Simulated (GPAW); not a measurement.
# Ti3Nb (Pm-3m) in GPAW: further runs

Runs on Ti3Nb. Level: PBEsol. Tasks: relaxation of cell and atoms.

All numbers are computed with GPAW 26.7.0; they aren't measurements. Logs are shortened: lines on timing, memory, paths and dates and some standing lists are left out, and cuts for length are marked. The log counts tension as positive stress, the text compression.

**1. The structure**

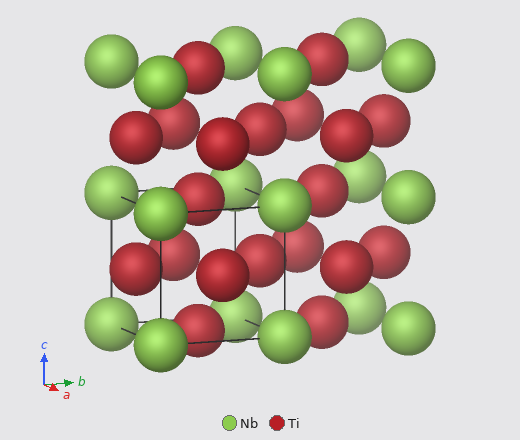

The structure, seen slightly off an axis (niobium green, titanium red).

The cell comes from a database or a generator and needn't be the stable form of this composition.

**2. Relaxation of cell and atoms, PBEsol**

run.py reads:

```python
from ase import Atoms
from ase.filters import FrechetCellFilter
from ase.io import write
from ase.optimize import BFGS
from gpaw import GPAW, PW, setup_paths

setup_paths.insert(0, '.')

atoms = Atoms(['Nb', 'Ti', 'Ti', 'Ti'],
              cell=[[4.133433, 0.0, 0.0],
                    [0.0, 4.133433, 0.0],
                    [0.0, 0.0, 4.133433]],
              scaled_positions=[[0.0, 0.0, 0.0],
                                [0.5, 0.5, 0.0],
                                [0.5, 0.0, 0.5],
                                [0.0, 0.5, 0.5]],
              pbc=True)

calc = GPAW(mode=PW(600),
            xc='PBEsol',
            kpts={'size': (6, 6, 6), 'gamma': True},
            occupations={'name': 'fermi-dirac', 'width': 0.05},
            nbands=45,
            convergence={'density': 1e-05, 'forces': 0.0001},
            maxiter=150,
            txt='gpaw.txt')
atoms.calc = calc
opt = BFGS(FrechetCellFilter(atoms), trajectory='relax.traj', logfile='-')
done = opt.run(fmax=0.02, steps=60)
calc.write('gs.gpw')
write('result.traj', atoms)
print('Converged:', done)
print('Cell:', atoms.cell.cellpar().round(4))
print('Volume:', round(atoms.get_volume(), 4))
print(atoms.get_scaled_positions().round(5))
```

Potentials or basis: PAW data sets generated in the run's folder for this functional, pw.

The run is started by

```bash
$ gpaw-setup -f PBEsol Nb Ti
$ OMP_NUM_THREADS=1 python run.py
```

gpaw.txt:

```text
__  _  _
 | _ |_)|_||  |
 |__||  | ||/\| - 26.7.0

Input parameters:
  mode=PW(ecut=600.0),
  convergence={'density': 1e-05, 'forces': 0.0001},
  kpts=MonkhorstPack(size=(6, 6, 6), gamma=True),
  maxiter=150,
  nbands=45,
  occupations=Occupations(name='fermi-dirac', width=0.05),
  xc=XC(name='PBEsol')

Diagonalizing LCAO Hamiltonian
Converting LCAO to pw mode
    .---------.
   /|         |
  / |         |
 *  |         |
 | Ti         |
 |  .---------.
 | /  Tii    /
 |/         /
 Nb--------*

Atoms  # Å, Bohr magnetons
|   | symbol |        x |        y |        z |    initial magnetic moments |
|---|--------|----------|----------|----------|-----------------------------|
| 0 |     Nb | 0.000000 | 0.000000 | 0.000000 | ( 0.0000,  0.0000,  0.0000) |
| 1 |     Ti | 2.066717 | 2.066717 | 0.000000 | ( 0.0000,  0.0000,  0.0000) |
| 2 |     Ti | 2.066717 | 0.000000 | 2.066717 | ( 0.0000,  0.0000,  0.0000) |
| 3 |     Ti | 0.000000 | 2.066717 | 2.066717 | ( 0.0000,  0.0000,  0.0000) |

Unit cell  # Å
| periodic |        x |        y |        z |  lengths |    angles |
|----------|----------|----------|----------|----------|-----------|
|      yes | 4.133433 | 0.000000 | 0.000000 | 4.133433 | 90.000000 |
|      yes | 0.000000 | 4.133433 | 0.000000 | 4.133433 | 90.000000 |
|      yes | 0.000000 | 0.000000 | 4.133433 | 4.133433 | 90.000000 |

Number of symmetries: 48
Symmetry operations  # r_c * U_cc + t_c -> r_c
|    | kind |            matrix            |
|----|------|------------------------------|
|  0 |  E   |  1, 0, 0,  0, 1, 0,  0, 0, 1 |
|  1 |  σ   |  1, 0, 0,  0, 1, 0,  0, 0,-1 |
|  2 |  σ   |  1, 0, 0,  0, 0, 1,  0, 1, 0 |
|  3 |  C4  |  1, 0, 0,  0, 0, 1,  0,-1, 0 |
|  4 |  C4  |  1, 0, 0,  0, 0,-1,  0, 1, 0 |
|  5 |  σ   |  1, 0, 0,  0, 0,-1,  0,-1, 0 |
|  6 |  σ   |  1, 0, 0,  0,-1, 0,  0, 0, 1 |
|  7 |  C2  |  1, 0, 0,  0,-1, 0,  0, 0,-1 |
|  8 |  σ   |  0, 1, 0,  1, 0, 0,  0, 0, 1 |
|  9 |  C2  |  0, 1, 0,  1, 0, 0,  0, 0,-1 |
| 10 |  C3  |  0, 1, 0,  0, 0, 1,  1, 0, 0 |
| 11 |  S6  |  0, 1, 0,  0, 0, 1, -1, 0, 0 |
| 12 |  S6  |  0, 1, 0,  0, 0,-1,  1, 0, 0 |
| 13 |  C3  |  0, 1, 0,  0, 0,-1, -1, 0, 0 |
[... 236 lines left out ...]
Forces  # eV/Ang
|        x |        y |        z |
|----------|----------|----------|
|  0.00000 |  0.00000 |  0.00000 |  # Nb   0
|  0.00000 |  0.00000 | -0.00000 |  # Ti   1
|  0.00000 | -0.00000 |  0.00000 |  # Ti   2
| -0.00000 |  0.00000 |  0.00000 |  # Ti   3

Interpolating wave functions to new cell
    .---------.
   /|         |
  / |         |
 *  |         |
 | Ti         |
 |  .---------.
 | /  Tii    /
 |/         /
 Nb--------*

Atoms  # Å, Bohr magnetons
|   | symbol |         x |         y |         z |    initial magnetic moments |
|---|--------|-----------|-----------|-----------|-----------------------------|
| 0 |     Nb |  0.000000 |  0.000000 |  0.000000 | ( 0.0000,  0.0000,  0.0000) |
| 1 |     Ti |  2.062233 |  2.062233 | -0.000000 | ( 0.0000,  0.0000,  0.0000) |
| 2 |     Ti |  2.062233 | -0.000000 |  2.062233 | ( 0.0000,  0.0000,  0.0000) |
| 3 |     Ti | -0.000000 |  2.062233 |  2.062233 | ( 0.0000,  0.0000,  0.0000) |

Unit cell  # Å
| periodic |        x |        y |        z |  lengths |    angles |
|----------|----------|----------|----------|----------|-----------|
|      yes | 4.124467 | 0.000000 | 0.000000 | 4.124467 | 90.000000 |
|      yes | 0.000000 | 4.124467 | 0.000000 | 4.124467 | 90.000000 |
|      yes | 0.000000 | 0.000000 | 4.124467 | 4.124467 | 90.000000 |

Number of symmetries: 48
Symmetry operations  # r_c * U_cc + t_c -> r_c
|    | kind |            matrix            |
|----|------|------------------------------|
|  0 |  E   |  1, 0, 0,  0, 1, 0,  0, 0, 1 |
|  1 |  σ   |  1, 0, 0,  0, 1, 0,  0, 0,-1 |
|  2 |  σ   |  1, 0, 0,  0, 0, 1,  0, 1, 0 |
|  3 |  C4  |  1, 0, 0,  0, 0, 1,  0,-1, 0 |
|  4 |  C4  |  1, 0, 0,  0, 0,-1,  0, 1, 0 |
|  5 |  σ   |  1, 0, 0,  0, 0,-1,  0,-1, 0 |
|  6 |  σ   |  1, 0, 0,  0,-1, 0,  0, 0, 1 |
|  7 |  C2  |  1, 0, 0,  0,-1, 0,  0, 0,-1 |
|  8 |  σ   |  0, 1, 0,  1, 0, 0,  0, 0, 1 |
|  9 |  C2  |  0, 1, 0,  1, 0, 0,  0, 0,-1 |
| 10 |  C3  |  0, 1, 0,  0, 0, 1,  1, 0, 0 |
| 11 |  S6  |  0, 1, 0,  0, 0, 1, -1, 0, 0 |
| 12 |  S6  |  0, 1, 0,  0, 0,-1,  1, 0, 0 |
| 13 |  C3  |  0, 1, 0,  0, 0,-1, -1, 0, 0 |
[... 169 lines left out ...]
SCF iterations
|iter     | |      energy | eigst |  dens |force |
|---------|-|-------------|-------|-------|------|
|iter:   1| |  -32.233202 | -2.20 |       |      |
|iter:   2| |  -32.232033 | -4.06 | -2.42 |      |
|iter:   3| |  -32.228603c| -3.38 | -2.47 |      |
|iter:   4| |  -32.229202c| -4.06 | -2.85 |      |
|iter:   5| |  -32.227940c| -4.49 | -2.60 |      |
|iter:   6| |  -32.227983c| -6.12 | -3.49 |      |
|iter:   7| |  -32.227999c| -6.51 | -3.75 |      |
|iter:   8| |  -32.227999c| -8.06c| -4.64 |      |
|iter:   9| |  -32.227999c| -8.20c| -5.17c|      |
|iter:  10| |  -32.227999c| -9.07c| -5.99c|-25.76c|

Converged in 10 steps
Energy contributions relative to reference atoms: (reference = -173441.854941)

Energy contributions:
  Kinetic:          10.250756
  Coulomb:         -14.974844
  Zero:              0.042554
  External:          0.000000
  Xc:              -27.524772
  Entropy:          -0.043388
  Spinorbit:         0.000000
  ----------------------------
  Free energy:     -32.249693
  Extrapolated:    -32.227999
[... 23 lines left out ...]
|         29 |        12.145 |     0.000 |
|         30 |        12.145 |     0.000 |
|        ... |               |           |
|         44 |        20.987 |     0.000 |

No gap
No difference between direct/indirect transitions

Stress tensor  # eV/Ang^3
|         x |         y |        z |
|-----------|-----------|----------|
|  0.029770 | -0.000000 | 0.000000 |
| -0.000000 |  0.029770 | 0.000000 |
|  0.000000 |  0.000000 | 0.029770 |

Forces  # eV/Ang
|        x |        y |        z |
|----------|----------|----------|
| -0.00000 | -0.00000 | -0.00000 |  # Nb   0
|  0.00000 |  0.00000 |  0.00000 |  # Ti   1
|  0.00000 |  0.00000 |  0.00000 |  # Ti   2
|  0.00000 |  0.00000 |  0.00000 |  # Ti   3

Interpolating wave functions to new cell

         Ti
            Ti
              Ti
       Nb

Atoms  # Å, Bohr magnetons
|   | symbol |         x |        y |        z |    initial magnetic moments |
|---|--------|-----------|----------|----------|-----------------------------|
| 0 |     Nb | -0.000000 | 0.000000 | 0.000000 | ( 0.0000,  0.0000,  0.0000) |
| 1 |     Ti |  2.035173 | 2.035173 | 0.000000 | ( 0.0000,  0.0000,  0.0000) |
| 2 |     Ti |  2.035173 | 0.000000 | 2.035173 | ( 0.0000,  0.0000,  0.0000) |
| 3 |     Ti |  0.000000 | 2.035173 | 2.035173 | ( 0.0000,  0.0000,  0.0000) |

Unit cell  # Å
| periodic |        x |        y |         z |  lengths |    angles |
|----------|----------|----------|-----------|----------|-----------|
|      yes | 4.070347 | 0.000000 | -0.000000 | 4.070347 | 90.000000 |
|      yes | 0.000000 | 4.070347 | -0.000000 | 4.070347 | 90.000000 |
|      yes | 0.000000 | 0.000000 |  4.070347 | 4.070347 | 90.000000 |

Number of symmetries: 48
Symmetry operations  # r_c * U_cc + t_c -> r_c
|    | kind |            matrix            |
|----|------|------------------------------|
|  0 |  E   |  1, 0, 0,  0, 1, 0,  0, 0, 1 |
|  1 |  σ   |  1, 0, 0,  0, 1, 0,  0, 0,-1 |
|  2 |  σ   |  1, 0, 0,  0, 0, 1,  0, 1, 0 |
|  3 |  C4  |  1, 0, 0,  0, 0, 1,  0,-1, 0 |
|  4 |  C4  |  1, 0, 0,  0, 0,-1,  0, 1, 0 |
|  5 |  σ   |  1, 0, 0,  0, 0,-1,  0,-1, 0 |
|  6 |  σ   |  1, 0, 0,  0,-1, 0,  0, 0, 1 |
|  7 |  C2  |  1, 0, 0,  0,-1, 0,  0, 0,-1 |
|  8 |  σ   |  0, 1, 0,  1, 0, 0,  0, 0, 1 |
|  9 |  C2  |  0, 1, 0,  1, 0, 0,  0, 0,-1 |
| 10 |  C3  |  0, 1, 0,  0, 0, 1,  1, 0, 0 |
| 11 |  S6  |  0, 1, 0,  0, 0, 1, -1, 0, 0 |
| 12 |  S6  |  0, 1, 0,  0, 0,-1,  1, 0, 0 |
| 13 |  C3  |  0, 1, 0,  0, 0,-1, -1, 0, 0 |
[... 169 lines left out ...]
SCF iterations
|iter     | |      energy | eigst |  dens |force |
|---------|-|-------------|-------|-------|------|
|iter:   1| |  -32.427517 | -0.65 |       |      |
|iter:   2| |  -32.388991 | -2.51 | -1.64 |      |
|iter:   3| |  -32.265420 | -1.89 | -1.70 |      |
|iter:   4| |  -32.297637 | -2.62 | -2.16 |      |
|iter:   5| |  -32.254845 | -3.06 | -1.89 |      |
|iter:   6| |  -32.256411 | -4.77 | -2.74 |      |
|iter:   7| |  -32.256967c| -5.09 | -3.05 |      |
|iter:   8| |  -32.256971c| -6.56 | -3.86 |      |
|iter:   9| |  -32.256970c| -7.84c| -4.43 |      |
|iter:  10| |  -32.256970c| -8.29c| -5.21c|      |
|iter:  11| |  -32.256970c| -8.58c| -5.66c|-24.19c|

Converged in 11 steps
Energy contributions relative to reference atoms: (reference = -173441.854941)

Energy contributions:
  Kinetic:          17.505534
  Coulomb:         -20.197743
  Zero:              0.029976
  External:          0.000000
  Xc:              -29.573575
  Entropy:          -0.042325
  Spinorbit:         0.000000
  ----------------------------
  Free energy:     -32.278133
  Extrapolated:    -32.256970
[... 23 lines left out ...]
|         29 |        12.821 |     0.000 |
|         30 |        12.821 |     0.000 |
|        ... |               |           |
|         44 |        22.025 |     0.000 |

No gap
No difference between direct/indirect transitions

Stress tensor  # eV/Ang^3
|         x |         y |         z |
|-----------|-----------|-----------|
| -0.001173 | -0.000000 |  0.000000 |
| -0.000000 | -0.001173 |  0.000000 |
|  0.000000 |  0.000000 | -0.001173 |

Forces  # eV/Ang
|        x |        y |        z |
|----------|----------|----------|
|  0.00000 |  0.00000 |  0.00000 |  # Nb   0
| -0.00000 | -0.00000 |  0.00000 |  # Ti   1
| -0.00000 |  0.00000 | -0.00000 |  # Ti   2
| -0.00000 | -0.00000 | -0.00000 |  # Ti   3

# Writing to gs.gpw (mode='')
```

Wall time 98 s (1 thread of Arm Neoverse V2, shared host); peak memory 0.25 GiB.

Results:

| Item | Value |
| --- | --- |
| Free energy | -32.2781 eV |
| Relaxed volume | 16.86 Å³/atom |
| Relaxed cell | a = 4.070 Å, b = 4.070 Å, c = 4.070 Å, α = 90.00°, β = 90.00°, γ = 90.00° |
| Space group after relaxing (to 0.05 Å) | Pm-3m (No. 221) |
| Energy gained by relaxing | 10.5 meV/atom |
| Ionic steps | 3 |
| Pressure after relaxing | 0.2 GPa |
| Band gap on the k mesh | none (metal or under the smearing width) |

The path:
| step | energy change (eV) | largest force (eV/Å) | pressure (GPa) | volume (Å³) |
| --- | --- | --- | --- | --- |
| 1 | 0.0000 | 0.0000 | -5.52 | 70.62 |
| 2 | -0.0129 | 0.0000 | -4.77 | 70.16 |
| 3 | -0.0418 | 0.0000 | 0.19 | 67.44 |

Final structure:
```cif
data_structure
_symmetry_space_group_name_H-M 'P 1'
_symmetry_Int_Tables_number 1
_cell_length_a 4.0703
_cell_length_b 4.0703
_cell_length_c 4.0703
_cell_angle_alpha 90.000
_cell_angle_beta 90.000
_cell_angle_gamma 90.000
_cell_volume 67.44
loop_
_atom_site_label
_atom_site_type_symbol
_atom_site_fract_x
_atom_site_fract_y
_atom_site_fract_z
_atom_site_occupancy
Nb1 Nb 0.00000 0.00000 0.00000 1
Ti1 Ti 0.50000 0.50000 0.00000 1
Ti2 Ti 0.50000 0.00000 0.50000 1
Ti3 Ti 0.00000 0.50000 0.50000 1
```

Levels at points of the mesh, in eV from the Fermi level:
```csv
k point,band 21,band 22,band 23,band 24,band 25,band 26,band 27,band 28
"(0.00, 0.00, 0.00)",-2.36,-2.36,-2.36,0.69,0.69,0.69,2.58,2.58
"(0.50, 0.00, 0.00)",-1.34,-0.96,-0.96,-0.76,-0.36,-0.36,0.99,1.07
"(0.50, 0.50, 0.00)",-0.93,-0.93,-0.70,-0.50,-0.36,-0.23,-0.17,-0.17
"(0.50, 0.50, 0.50)",0.30,0.30,0.56,0.56,0.56,0.57,0.63,0.63
```

Caveat: later steps reuse the first step's grids.

**3. Relaxation of cell and atoms, PBEsol, target pressure 2 GPa, at which the enthalpy is minimised**

run.py: that of step 2 with these lines changed.

```diff
@@ -4,2 +4,3 @@
 from ase.optimize import BFGS
+from ase.units import GPa
 from gpaw import GPAW, PW, setup_paths
@@ -27,3 +28,3 @@
 atoms.calc = calc
-opt = BFGS(FrechetCellFilter(atoms), trajectory='relax.traj', logfile='-')
+opt = BFGS(FrechetCellFilter(atoms, scalar_pressure=2 * GPa), trajectory='relax.traj', logfile='-')
 done = opt.run(fmax=0.02, steps=60)
```

Potentials or basis: PAW data sets generated in the run's folder for this functional, pw.

The run is started by

```bash
$ gpaw-setup -f PBEsol Nb Ti
$ OMP_NUM_THREADS=1 python run.py
```

It took 2.1 min on 1 thread of Arm Neoverse V2, shared host; peak memory 0.25 GiB.

The run converged. Its results:

```
Free energy                                            : -32.2683 eV
Relaxed volume                                         : 16.64 Å³/atom
Relaxed cell                                           : a = 4.053 Å, b = 4.053 Å, c = 4.053 Å, α = 90.00°, β = 90.00°, γ = 90.00°
Space group after relaxing (to 0.05 Å)                 : Pm-3m (No. 221)
Energy change on relaxing (the enthalpy is what falls) : -8.0 meV/atom
Ionic steps                                            : 4
Pressure after relaxing                                : 2.0 GPa
Band gap on the k mesh                                 : none (metal or under the smearing width)
```

Step by step:
```tsv
step	energy change (eV)	largest force (eV/Å)	pressure (GPa)	volume (Å³)
1	0.0000	0.0000	-5.52	70.62
2	-0.0169	0.0000	-4.49	70.00
3	-0.0290	0.0000	2.33	66.39
4	-0.0321	0.0000	1.99	66.56
```

Final structure:
```
Nb Ti
1.0
     4.05260    0.00000    0.00000
     0.00000    4.05260    0.00000
     0.00000    0.00000    4.05260
Nb Ti
1 3
Direct
  0.00000 0.00000 0.00000
  0.50000 0.50000 0.00000
  0.50000 0.00000 0.50000
  0.00000 0.50000 0.50000
```

Levels at points of the mesh, in eV from the Fermi level:
| k point | band 20 | band 21 | band 22 | band 23 | band 24 | band 25 | band 26 | band 27 | band 28 | band 29 |
| --- | --- | --- | --- | --- | --- | --- | --- | --- | --- | --- |
| (0.00, 0.00, 0.00) | -2.80 | -2.41 | -2.41 | -2.41 | 0.69 | 0.69 | 0.69 | 2.62 | 2.62 | 3.25 |
| (0.50, 0.00, 0.00) | -1.66 | -1.37 | -0.97 | -0.97 | -0.78 | -0.37 | -0.37 | 1.00 | 1.09 | 2.00 |
| (0.50, 0.50, 0.00) | -1.98 | -0.95 | -0.95 | -0.72 | -0.51 | -0.38 | -0.24 | -0.19 | -0.19 | 1.61 |
| (0.50, 0.50, 0.50) | -2.72 | 0.29 | 0.29 | 0.55 | 0.55 | 0.55 | 0.60 | 0.63 | 0.63 | 0.63 |

Caveat: later steps reuse the first step's grids.

**4. Relaxation of cell and atoms, PBEsol, target pressure 5 GPa, at which the enthalpy is minimised**

run.py: that of step 3 with these lines changed.

```diff
@@ -28,3 +28,3 @@
 atoms.calc = calc
-opt = BFGS(FrechetCellFilter(atoms, scalar_pressure=2 * GPa), trajectory='relax.traj', logfile='-')
+opt = BFGS(FrechetCellFilter(atoms, scalar_pressure=5 * GPa), trajectory='relax.traj', logfile='-')
 done = opt.run(fmax=0.02, steps=60)
```

The run is started by

```bash
$ gpaw-setup -f PBEsol Nb Ti
$ OMP_NUM_THREADS=1 python run.py
```

Run time: 2.1 min. Hardware: 1 thread of Arm Neoverse V2, shared host; peak memory 0.25 GiB.

Results (log left out):

```
Free energy                                            : -32.2328 eV
Relaxed volume                                         : 16.30 Å³/atom
Relaxed cell                                           : a = 4.025 Å, b = 4.025 Å, c = 4.025 Å, α = 90.00°, β = 90.00°, γ = 90.00°
Space group after relaxing (to 0.05 Å)                 : Pm-3m (No. 221)
Energy change on relaxing (the enthalpy is what falls) : +0.9 meV/atom
Ionic steps                                            : 4
Pressure after relaxing                                : 5.0 GPa
Band gap on the k mesh                                 : none (metal or under the smearing width)
```

Step by step:
| step | energy change (eV) | largest force (eV/Å) | pressure (GPa) | volume (Å³) |
| --- | --- | --- | --- | --- |
| 1 | 0.0000 | 0.0000 | -5.52 | 70.62 |
| 2 | -0.0226 | 0.0000 | -4.08 | 69.75 |
| 3 | 0.0143 | 0.0000 | 5.62 | 64.93 |
| 4 | 0.0036 | 0.0000 | 4.97 | 65.21 |

Final structure:
```
Nb Ti
1.0
     4.02497    0.00000    0.00000
     0.00000    4.02497    0.00000
     0.00000    0.00000    4.02497
Nb Ti
1 3
Direct
  0.00000 0.00000 0.00000
  0.50000 0.50000 0.00000
  0.50000 0.00000 0.50000
  0.00000 0.50000 0.50000
```

Levels at points of the mesh, in eV from the Fermi level:
```csv
k point,band 21,band 22,band 23,band 24,band 25,band 26,band 27,band 28
"(0.00, 0.00, 0.00)",-2.48,-2.48,-2.48,0.69,0.69,0.69,2.68,2.68
"(0.50, 0.00, 0.00)",-1.42,-0.99,-0.99,-0.82,-0.37,-0.37,1.02,1.10
"(0.50, 0.50, 0.00)",-0.97,-0.97,-0.76,-0.53,-0.40,-0.24,-0.21,-0.21
"(0.50, 0.50, 0.50)",0.28,0.28,0.55,0.55,0.55,0.62,0.62,0.62
```

Caveat: later steps reuse the first step's grids.

(Continued in part 2 of 2.)
